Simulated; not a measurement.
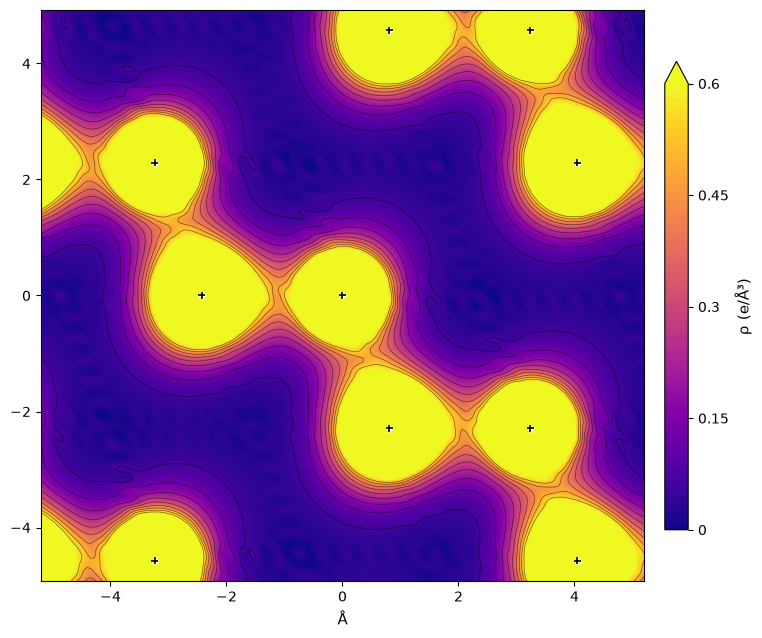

The valence electron density on a plane through atoms (crosses mark nuclei in the plane).

Method: DFT LDA, scalar-relativistic, plane waves, PAW.

Candidates:
A. GaAs, a = 9.71 Å, b = 9.71 Å, c = 9.71 Å, α = 109.47°, β = 109.47°, γ = 109.47°. Space group F-43m; a structure from a database of computed crystals, not necessarily the ambient phase.
B. Si, a = 5.40 Å, b = 5.40 Å, c = 5.40 Å, α = 90.00°, β = 90.00°, γ = 90.00°. Space group Fd-3m; a structure from a database of computed crystals, not necessarily the ambient phase.
C. SiRh, a = 4.64 Å, b = 4.64 Å, c = 4.64 Å, α = 90.00°, β = 90.00°, γ = 90.00°. Space group P2₁3; a structure from a database of computed crystals, not necessarily the ambient phase; computed without spin polarisation.

Which system is this?

Candidate A: GaAs on the (100) plane of the calculation cell, which holds Ga and As. Ga–As (2.43 Å): ρ at the midpoint is about 0.49 e/Å³.

Timing: 3 timed runs behind this (inputs of 2 to 32 atoms) took 0.52 to 50 s of wall time each, on 4 to 8 threads of AMD EPYC 9R45 (Zen 5) or Intel Xeon at 2.7 GHz. The hosts were shared with other jobs. The program was a development build.
